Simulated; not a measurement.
**Run report: Si8O15, nudged elastic band (part 2 of 3)**

Si8O15 (defect cell, 23 atoms in the cell); DFT PBE-D3(BJ), scalar-relativistic, plane waves, PAW, PAW set soft_1, no spin polarisation; cutoff 420 eV, 2×2×2 k-mesh, Fermi–Dirac smearing of 0.05 eV. The structure derives from an entry of the Crystallography Open Database. One setting was made poor on purpose. It belongs to a series of runs on one base structure; here: band between the two ends.

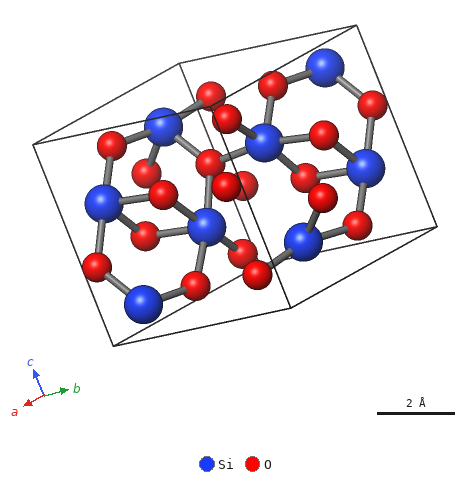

*The input geometry (ball-and-stick view of the reduced cell, seen at an oblique angle). An atom can appear more than once, as a periodic image.*

**Output, continued**
```
  k-point 0: bands = ["-12.2498", "-10.0841", "-10.0483", "-9.9602", "-9.7335", "-9.6226", "-9.2659", "-8.9704", "-8.9418", "-8.8825", "-8.8150", "-8.7985", "-8.2872", "-7.9195", "-7.9086", "-0.2953", "0.3887", "0.8172", "0.9774", "1.2576", "1.4580", "1.5675", "2.1776", "2.7128", "2.8381", "3.1881", "3.5362", "3.5519", "3.7181", "4.0387", "4.2091", "4.5106", "4.5510", "4.6658", "4.7303", "5.0426", "5.2786", "5.6991", "5.7157", "6.0705", "6.0989", "6.3748", "6.4015", "6.7363", "6.7633", "6.9527", "7.0920", "7.1378", "7.1532", "7.3764", "7.5934", "7.8813", "8.3328", "8.4196", "8.6301", "8.6415", "8.7593", "8.9760", "9.3694", "9.8722", "12.2416", "14.0303", "16.1119", "16.9689", "17.5747", "18.1098", "18.1610", "18.4536", "18.5367", "19.0085", "19.2466", "19.5963", "20.1455", "20.3581", "20.6127", "20.7180", "21.1542", "21.2121", "21.5345", "21.9924", "22.0574", "22.0704", "22.2072", "22.3049"]
  k-point 1: bands = ["-11.6513", "-11.3241", "-10.2693", "-10.0070", "-9.7443", "-9.5906", "-9.1152", "-8.9948", "-8.8732", "-8.6866", "-8.4743", "-8.3477", "-8.3024", "-8.1040", "-7.8037", "0.0293", "0.0925", "0.2058", "0.8878", "1.0552", "1.5865", "2.1538", "2.2693", "2.6296", "2.9524", "3.0082", "3.1892", "3.3981", "3.7822", "4.1170", "4.2527", "4.3923", "4.4746", "4.6467", "4.8029", "5.2003", "5.5909", "5.6788", "5.6988", "5.9287", "6.1067", "6.2931", "6.5071", "6.5977", "6.6017", "6.6988", "7.0872", "7.3130", "7.3560", "7.6215", "7.7411", "7.8760", "8.1660", "8.3014", "8.4789", "8.8000", "8.8699", "9.1284", "9.1950", "9.7631", "13.2401", "13.4959", "16.3530", "17.3033", "17.8693", "17.8990", "18.3756", "18.3763", "18.5711", "19.2118", "19.2369", "19.5258", "19.8963", "19.9958", "20.4412", "20.7373", "20.7909", "21.0393", "21.4737", "21.5133", "21.6388", "22.0176", "22.1796", "22.3018"]
  k-point 2: bands = ["-11.5084", "-11.3660", "-10.3056", "-10.2459", "-9.7994", "-9.6187", "-9.1621", "-8.8760", "-8.8518", "-8.7543", "-8.2988", "-8.2787", "-8.2001", "-8.0174", "-7.9369", "-0.3700", "0.3386", "0.4862", "0.7463", "1.2067", "1.4227", "2.0585", "2.3075", "2.3784", "2.4593", "2.6928", "3.3889", "3.6040", "3.6144", "4.0651", "4.2094", "4.5436", "4.8615", "5.0288", "5.1844", "5.4241", "5.4527", "5.6394", "5.7972", "6.0079", "6.2493", "6.3247", "6.4493", "6.5347", "6.5919", "6.8973", "6.9441", "7.0687", "7.3670", "7.3842", "7.7638", "7.8576", "8.1144", "8.4121", "8.4363", "8.8090", "8.9656", "8.9996", "9.2527", "9.4286", "12.7849", "14.3001", "16.6223", "16.9884", "17.2608", "18.2600", "18.4919", "18.7430", "18.8710", "18.9310", "19.1814", "19.3227", "19.5882", "19.8934", "19.9300", "20.7360", "20.7393", "21.0603", "21.2768", "21.7298", "21.8994", "21.9412", "22.1917", "22.4369"]
  k-point 7: bands = ["-11.5474", "-11.4073", "-10.2137", "-10.1132", "-9.8653", "-9.4177", "-9.1492", "-9.0335", "-9.0121", "-8.6737", "-8.5177", "-8.2217", "-8.1982", "-8.0085", "-7.8806", "-0.2254", "0.0045", "0.3720", "1.1632", "1.3141", "1.7872", "1.8587", "2.0663", "2.4685", "2.6388", "3.1141", "3.3794", "3.5427", "3.6119", "3.8198", "4.1033", "4.3946", "4.6070", "4.6377", "5.0857", "5.1088", "5.3643", "5.8232", "6.0072", "6.0174", "6.3229", "6.4069", "6.4654", "6.4765", "6.6553", "6.7759", "7.0324", "7.0890", "7.1817", "7.7388", "7.7759", "8.0489", "8.0563", "8.1706", "8.5766", "8.8313", "8.9046", "9.1226", "9.2617", "9.4697", "13.3847", "13.7289", "16.6115", "17.1990", "17.6570", "17.9658", "18.1550", "18.4565", "18.6428", "18.7909", "19.0813", "19.5020", "19.6415", "20.1259", "20.3591", "20.5823", "20.9544", "21.2173", "21.3927", "21.4848", "21.7208", "21.8539", "21.8743", "22.5318"]
this run last wrote the band of iteration 37 to [file]
--- NEB band (5 images, 37 band iterations, 652 SCF iterations) ---
  forward barrier  = 4.151752 eV
  backward barrier = 4.151425 eV
  lagrangian_above_aufbau_ev (what the smearing adds, to first order; not taken off the barriers): saddle image -0.016443 eV, end points -0.000000 and -0.000000 eV
  climbing image's point = of an order that was not read
  energies are F+E_penalty+E_count in eV, relative to image 0
  image     s (Å)  Δ vs image 0  max|band force component| (eV/Å)
      0    0.0000      0.000000                                 —
      1    0.6629      1.738819                          4.585e-2
  *   2    1.3199      4.151752                          3.106e-2
      3    1.9808      1.718820                          4.551e-2
      4    2.6464      0.000327                                 —
  climbing-image geometry (image 2):
  cell:  # Å, volume = 185.8453 Å³
    - [0.0, 5.0462, 4.4946]
    - [4.097, 0.0, 4.4946]
    - [4.097, 5.0462, 0.0]
  atoms:
    - { symbol: Si, position: [0.2099359451240157, 0.034885118823876474, 0.9479120315272411] }
    - { symbol: Si, position: [0.26499048904030503, 0.45053686601276083, 0.050372889998244685] }
    - { symbol: Si, position: [0.7889922184427354, 0.9636517514797855, 0.052983648221358814] }
    - { symbol: Si, position: [0.2031253552017275, 0.042388891060553796, 0.4540052147883613] }
    - { symbol: O, position: [0.4994655111197472, 0.49927194444046946, 0.0004510395506425735] }
    - { symbol: O, position: [0.26769387897634633, 0.14231447529954608, 0.618280501433624] }
    - { symbol: O, position: [0.36056904513921, 0.7140443344502234, 0.5251804023598123] }
    - { symbol: O, position: [0.45991994276843107, 0.10386508333420133, 0.15786793096909219] }
    - { symbol: O, position: [0.10333212180528206, 0.9720442549606356, 0.28512398518639115] }
    - { symbol: O, position: [0.23232974650276644, 0.3457687749074669, 0.8763692016810456] }
    - { symbol: O, position: [0.12146026405962257, 0.7847732431493222, 0.9848177263074052] }
    - { symbol: O, position: [0.03863686998592117, 0.3807249792913352, 0.34875217237162315] }
    - { symbol: Si, position: [0.693382763484869, 0.5511313420207351, 0.46637448619495625] }
    - { symbol: Si, position: [0.7957742196055525, 0.9561591499742733, 0.5469105752450109] }
    - { symbol: Si, position: [0.3055201091699855, 0.44742836835683586, 0.5345058599230303] }
    - { symbol: Si, position: [0.7339378417473633, 0.5479785135169074, 0.9505585404290071] }
    - { symbol: O, position: [0.8955601838492482, 0.026520227963042875, 0.7157879726870655] }
    - { symbol: O, position: [0.7665873778787515, 0.6527721031146099, 0.12454862106136388] }
    - { symbol: O, position: [0.8774652198372144, 0.21375470590196682, 0.01608279869329221] }
    - { symbol: O, position: [0.9602626153319463, 0.6178290923608613, 0.6521841183774193] }
    - { symbol: O, position: [0.7312212933571923, 0.8562188605012889, 0.3826322531489478] }
    - { symbol: O, position: [0.638344229493595, 0.28451181704410344, 0.475729947512076] }
    - { symbol: O, position: [0.5389909130781732, 0.8946796370351986, 0.8430465773329897] }
```

**The last band as extended XYZ (Å, eV, eV/Å)**
```
23
Lattice="0.0000 5.0462 4.4946 4.0970 0.0000 4.4946 4.0970 5.0462 0.0000" Properties=species:S:1:pos:R:3:forces:R:3 image=0 energy=-13621.12603
Si    4.0883    5.8048    1.1069   -0.0002  -0.0036  -0.0005
Si    1.9989    1.7620    3.4327    0.0074  -0.0049  -0.0143
Si    4.0829    4.2796    7.8381    0.0022   0.0036   0.0027
Si    2.0542    3.2714    1.1280    0.0009   0.0024  -0.0048
O     3.0077    3.1245    4.1288   -0.0053  -0.0028   0.0041
O     3.1446    4.4493    1.8793    0.0010   0.0005   0.0053
O     5.0649    4.4513    4.8381   -0.0030   0.0013  -0.0009
O     1.0751    3.1097    2.6104   -0.0070  -0.0011   0.0001
O     5.1911    1.9236    4.8419   -0.0016  -0.0024   0.0013
O     5.0333    5.6341    2.5904    0.0019   0.0002   0.0016
O     7.2397    5.6321    4.1326   -0.0008  -0.0020  -0.0034
O     2.9794    1.9379    1.8976   -0.0020  -0.0015   0.0073
Si    4.1411    5.8788    5.5797    0.0035   0.0014  -0.0028
Si    6.1384    6.8015    7.8505    0.0023  -0.0033   0.0041
Si    4.1060    4.2861    3.3571    0.0050   0.0072   0.0004
Si    6.1686    8.3562    5.5988    0.0069   0.0127   0.0152
O     3.0156    8.1373    4.1260   -0.0002  -0.0006  -0.0023
O     3.1546    4.4657    6.3605   -0.0110  -0.0111  -0.0021
O     0.9429    4.4273    4.8341    0.0001   0.0005   0.0021
O     5.2017    8.1576    7.0751   -0.0004   0.0033  -0.0056
O     5.0513    5.6436    7.0928    0.0026  -0.0036   0.0000
O     3.1532    5.6488    4.1151    0.0015  -0.0014  -0.0033
O     7.0546    6.9642    6.3324   -0.0038   0.0053  -0.0042
23
Lattice="0.0000 5.0462 4.4946 4.0970 0.0000 4.4946 4.0970 5.0462 0.0000" Properties=species:S:1:pos:R:3:forces:R:3 image=1 energy=-13619.38721
Si    4.0431    5.8424    1.0857   -0.0115  -0.1070  -0.0165
Si    2.0009    1.6428    3.3127   -0.5486   0.2690   0.7780
Si    4.1453    4.2672    7.8461   -0.3087   0.0309  -0.1414
Si    2.0467    3.2832    1.1091   -0.0524  -0.3493   0.1316
O     2.5444    2.8468    4.3060    3.5750   2.3387  -1.2807
O     3.1240    4.4502    1.8745   -0.1086  -0.2389   0.3198
O     5.0438    4.4082    4.8064   -0.3644  -0.5315  -0.1047
O     1.0602    3.1046    2.5529   -0.2137  -0.1954   0.2477
O     5.1662    1.9427    4.8295   -0.0563  -0.2004   0.0389
O     5.0137    5.6023    2.5709   -0.1217  -0.0087  -0.1091
O     7.2379    5.5901    4.0969   -0.2207  -0.0220   0.2655
O     2.9758    1.9517    1.9034   -0.2399  -0.1451   0.2145
Si    4.2442    5.9489    5.5432    0.3808   0.5709  -0.2670
Si    6.1641    6.7655    7.8757   -0.1101  -0.1574   0.0793
Si    4.0732    4.2996    3.3603    0.2075   0.3448  -0.0921
Si    6.1372    8.4673    5.7434   -0.1745  -0.3885  -0.0812
O     3.0375    8.1237    4.1358   -0.1652  -0.1681   0.0231
O     3.1797    4.4892    6.3746   -0.1795  -0.1949   0.0370
O     0.9315    4.4827    4.8897   -0.2249  -0.3185  -0.0419
O     5.1753    8.1537    7.1153   -0.3537   0.0490   0.2415
O     5.0792    5.6243    7.1274   -0.1125  -0.0841   0.0199
O     3.1173    5.5770    4.1230   -0.1344  -0.4098  -0.0800
O     7.0812    6.9742    6.4132   -0.4620  -0.0838  -0.1821
23
Lattice="0.0000 5.0462 4.4946 4.0970 0.0000 4.4946 4.0970 5.0462 0.0000" Properties=species:S:1:pos:R:3:forces:R:3 image=2 energy=-13616.97428
Si    4.0265    5.8427    1.1004    0.0067   0.0021  -0.0122
Si    2.0522    1.5914    3.2160   -0.0009   0.0287   0.0195
Si    4.1652    4.2488    7.8774   -0.0059  -0.0018   0.0120
Si    2.0337    3.3160    1.1035    0.0005  -0.0073   0.0075
O     2.0474    2.5227    4.4889   -0.0012  -0.0018  -0.0005
O     3.1162    4.4708    1.8428   -0.0079   0.0102   0.0072
O     5.0771    4.4697    4.8300    0.0182  -0.0026  -0.0159
O     1.0723    3.1175    2.5340    0.0312  -0.0075   0.0252
O     5.1506    1.9602    4.8334   -0.0152   0.0194  -0.0080
O     5.0071    5.5947    2.5983   -0.0253   0.0242  -0.0100
O     7.2500    5.5825    4.0732    0.0100   0.0176   0.0034
O     2.9887    1.9548    1.8849    0.0053  -0.0289  -0.0072
Si    4.1687    5.8524    5.5936    0.0034  -0.0118   0.0003
Si    6.1581    6.7755    7.8742   -0.0004   0.0079  -0.0075
Si    4.0230    4.2389    3.3842   -0.0032   0.0127  -0.0004
Si    6.1395    8.5003    5.7617    0.0010  -0.0296  -0.0188
O     3.0412    8.1312    4.1444    0.0147  -0.0182   0.0079
O     3.1847    4.4969    6.3795    0.0250  -0.0249   0.0100
O     0.9416    4.5090    4.9046   -0.0091  -0.0171  -0.0034
O     5.2032    8.1367    7.0929   -0.0060   0.0286   0.0072
O     5.0756    5.6207    7.1349    0.0082  -0.0103  -0.0069
O     3.1147    5.6218    4.1479   -0.0182   0.0031   0.0155
O     7.1195    6.9740    6.4438   -0.0308   0.0073  -0.0250
23
Lattice="0.0000 5.0462 4.4946 4.0970 0.0000 4.4946 4.0970 5.0462 0.0000" Properties=species:S:1:pos:R:3:forces:R:3 image=3 energy=-13619.40721
Si    4.0468    5.8243    1.1318    0.3101  -0.0308   0.1407
Si    2.0545    1.6249    3.2349    0.1730   0.3884   0.0836
Si    4.1485    4.2494    7.8918    0.0113   0.1084   0.0150
Si    2.0279    3.3259    1.1020    0.1105   0.1563  -0.0785
O     1.5471    2.1965    4.6732   -3.5695  -2.3351   1.2801
O     3.1127    4.4672    1.8506    0.1132   0.0832  -0.0181
O     5.0745    4.5142    4.8547    0.1327   0.4056   0.0786
O     1.1110    3.1173    2.5650    0.4616   0.0837   0.1835
O     5.1545    1.9678    4.8419    0.1648   0.1683  -0.0231
O     5.0123    5.6026    2.6031    0.1795   0.1946  -0.0374
O     7.2602    5.6093    4.0882    0.2250   0.3192   0.0430
O     3.0167    1.9380    1.8624    0.3509  -0.0490  -0.2397
Si    4.1191    5.7924    5.6172   -0.2040  -0.3389   0.0900
Si    6.1452    6.8085    7.8686    0.0525   0.3487  -0.1313
Si    3.9477    4.1425    3.4346   -0.3774  -0.5665   0.2656
Si    6.1911    8.4483    5.6643    0.5465  -0.2723  -0.7774
O     3.0256    8.1489    4.1482    0.0556   0.2011  -0.0393
O     3.1782    4.4893    6.4067    0.1212   0.0078   0.1077
O     0.9539    4.5013    4.8806    0.2210   0.0210  -0.2655
O     5.2161    8.1401    7.0744    0.2374   0.1448  -0.2128
O     5.0679    5.6414    7.1031    0.1088   0.2380  -0.3187
O     3.1481    5.6832    4.1711    0.3626   0.5283   0.1024
O     7.1317    6.9871    6.4245    0.2127   0.1952  -0.2484
23
Lattice="0.0000 5.0462 4.4946 4.0970 0.0000 4.4946 4.0970 5.0462 0.0000" Properties=species:S:1:pos:R:3:forces:R:3 image=4 energy=-13621.12571
Si    4.1093    5.8115    1.1389   -0.0059   0.0036  -0.0009
Si    2.0246    1.7391    3.3818   -0.0026  -0.0217  -0.0202
Si    4.1028    4.2869    7.8707    0.0031   0.0002  -0.0005
Si    2.0536    3.2893    1.1277   -0.0045   0.0079  -0.0072
O     1.0843    1.9195    4.8503    0.0170   0.0108  -0.0161
O     3.1407    4.4480    1.8854    0.0054   0.0025   0.0007
O     5.0380    4.4420    4.8631    0.0034  -0.0031  -0.0065
O     1.1360    3.1276    2.6446    0.0057  -0.0082   0.0161
O     5.1761    1.9535    4.8513    0.0017   0.0028   0.0082
O     5.0382    5.6267    2.6178    0.0029   0.0101  -0.0039
O     7.2485    5.6633    4.1439   -0.0023   0.0056   0.0008
O     2.9897    1.9341    1.9032   -0.0027  -0.0020   0.0064
Si    4.0843    5.8049    5.6212   -0.0029  -0.0086   0.0098
Si    6.1376    6.8198    7.8496   -0.0090  -0.0029   0.0002
Si    4.0563    4.2181    3.3953   -0.0119  -0.0148   0.0021
Si    6.1932    8.3276    5.5432   -0.0102   0.0165   0.0256
O     3.0002    8.1674    4.1359    0.0041   0.0044   0.0002
O     3.1579    4.4569    6.3871   -0.0024  -0.0014  -0.0022
O     0.9520    4.4590    4.8451   -0.0024  -0.0008   0.0009
O     5.2124    8.1539    7.0799    0.0041   0.0001  -0.0027
O     5.0467    5.6420    7.0984   -0.0026   0.0008  -0.0023
O     3.1266    5.6392    4.1398    0.0037  -0.0037  -0.0079
O     7.1164    6.9808    6.3675    0.0084   0.0019  -0.0006
```

The run was set up as follows.

**The input**
```yaml
crystal:
  lattice:
    - [0.0, 5.0462, 4.4946]
    - [4.097, 0.0, 4.4946]
    - [4.097, 5.0462, 0.0]
  atoms:
    - { symbol: Si, position: [0.19936911, 0.04690668, 0.95095751] }
    - { symbol: Si, position: [0.31250025, 0.45123359, 0.03667155] }
    - { symbol: Si, position: [0.79770663, 0.94619127, 0.05037906] }
    - { symbol: Si, position: [0.19893423, 0.05204268, 0.44934888] }
    - { symbol: O, position: [0.40183027, 0.51679079, 0.217341] }
    - { symbol: O, position: [0.26615438, 0.15197502, 0.61555732] }
    - { symbol: O, position: [0.36114333, 0.71527731, 0.52095912] }
    - { symbol: O, position: [0.46729946, 0.11347745, 0.1489429] }
    - { symbol: O, position: [0.09571219, 0.98154845, 0.28549391] }
    - { symbol: O, position: [0.23216301, 0.34417404, 0.88434868] }
    - { symbol: O, position: [0.134249, 0.78520365, 0.98185908] }
    - { symbol: O, position: [0.03950159, 0.38268833, 0.34453196] }
    - { symbol: Si, position: [0.69782524, 0.5436074, 0.46716874] }
    - { symbol: Si, position: [0.79811747, 0.94854305, 0.5497229] }
    - { symbol: Si, position: [0.29704666, 0.44987563, 0.55232088] }
    - { symbol: Si, position: [0.69798776, 0.54768744, 0.95794979] }
    - { symbol: O, position: [0.89725741, 0.02074377, 0.71531161] }
    - { symbol: O, position: [0.76505665, 0.65008827, 0.11989685] }
    - { symbol: O, position: [0.86137532, 0.21416215, 0.01598551] }
    - { symbol: O, position: [0.96054068, 0.61359373, 0.65604666] }
    - { symbol: O, position: [0.73176508, 0.84630582, 0.38662102] }
    - { symbol: O, position: [0.63268002, 0.28288339, 0.48674408] }
    - { symbol: O, position: [0.53353054, 0.87535718, 0.84654797] }
basis:
  ecutwfc: 420.0
kpoints:
  mp_grid: { grid: [2, 2, 2] }
hamiltonian:
  xc: pbe
  dispersion: d3bj
  pseudopotentials: { kind: paw, paw: { folder: soft_1 } }
scf:
  occupations: { method: fermi_dirac, width: 0.05 }
  lower_state_search: "off"
  max_iter: 70
neb:
  images: 3
  f_tol: 0.05
  max_iterations: 50
  order_check: false
  max_displacement: 0.5
  optimiser: fire
  final_atoms:
    - { symbol: Si, position: [0.20101821, 0.05236806, 0.95063819] }
    - { symbol: Si, position: [0.30144181, 0.45096644, 0.0431974] }
    - { symbol: Si, position: [0.79963562, 0.95150695, 0.04989979] }
    - { symbol: Si, position: [0.20074112, 0.05015158, 0.45108622] }
    - { symbol: O, position: [0.59742994, 0.48171527, -0.21705432] }
    - { symbol: O, position: [0.26718353, 0.15230357, 0.61428031] }
    - { symbol: O, position: [0.36628009, 0.71570501, 0.51398419] }
    - { symbol: O, position: [0.46545378, 0.12293861, 0.15434666] }
    - { symbol: O, position: [0.10154674, 0.9778149, 0.28558069] }
    - { symbol: O, position: [0.23387886, 0.34855644, 0.88116667] }
    - { symbol: O, position: [0.13753436, 0.78444644, 0.98476347] }
    - { symbol: O, position: [0.0384961, 0.38495181, 0.34477331] }
    - { symbol: Si, position: [0.70205838, 0.54860821, 0.4482941] }
    - { symbol: Si, position: [0.79992607, 0.94652137, 0.55154984] }
    - { symbol: Si, position: [0.30061912, 0.45479826, 0.53527161] }
    - { symbol: Si, position: [0.68597436, 0.54733677, 0.96430159] }
    - { symbol: O, position: [0.90320571, 0.01698421, 0.71531939] }
    - { symbol: O, position: [0.76674105, 0.65430905, 0.11647091] }
    - { symbol: O, position: [0.86462358, 0.21334957, 0.01901229] }
    - { symbol: O, position: [0.95939864, 0.61579932, 0.65645712] }
    - { symbol: O, position: [0.73280125, 0.84652526, 0.3852771] }
    - { symbol: O, position: [0.63771778, 0.28334629, 0.47979139] }
    - { symbol: O, position: [0.53154393, 0.88514659, 0.85184209] }
```

Launched with:
```bash
dft run input.yaml --threads 1 --pin off --max-ram 3072MiB --backend cpu --events-out ev --progress --plain --runs-dir out
```

**Summary**

```csv
quantity,value
outcome,converged
"highest image above the start",4.152 eV
"highest image above the end",4.151 eV
electrons treated,122
hardware,"1 thread of Intel Xeon (Granite Rapids), 32 GiB of memory available, shared host"
wall time,5.4 min
peak memory,0.71 GiB
```
